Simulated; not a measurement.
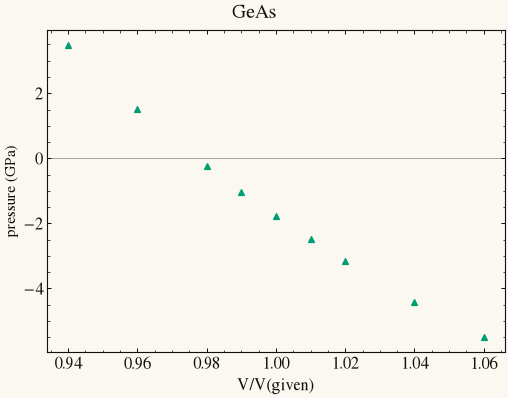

The picture above shows the pressure against V/V(given) for GeAs, space group I4mm (No. 107).

Cell as given: a = 3.925 Å, b = 3.925 Å, c = 3.925 Å, α = 123.51°, β = 123.51°, γ = 84.03°; 2 atoms.

Computed with an electronic-structure code: periodic Kohn-Sham DFT of a crystal at fixed atoms, scaled to the stated factor times the given cell; pressure positive in compression. Level: LDA.

method all-electron PAW; relativity scalar; k mesh 14×14×14; occupations Fermi–Dirac; smearing width 0.05 eV; nucleus Gaussian.

V(given) is 20.12 Å³/atom.

> How does the pressure vary with V/V(given)?

It falls from 3.489 GPa at V/V(given) 0.94 to −5.508 GPa at 1.06, and changes sign near 0.98.

> What does the calculation give for the volume at zero pressure from a fit of the pressures?

19.7 Å³/atom.

> What does the calculation give for the bulk modulus from that fit?

81.8 GPa.

Caveats: no gap: field gradients move with the k mesh; the atomic fractions, and in a volume scan the shape, are frozen while scaling, which makes layered, chain and framework solids too stiff.

Cost: 9 timed runs behind this (inputs of 2 atoms) took 11 to 17 s of wall time each (median 12 s), on one thread of Intel Xeon 6975P-C (Granite Rapids). Launch command: `dft run input.yaml --threads 1 --pin off --max-ram 3072MiB --backend cpu --events-out ev --progress --plain --runs-dir out`. The hosts were shared with other jobs. The program was a development build.
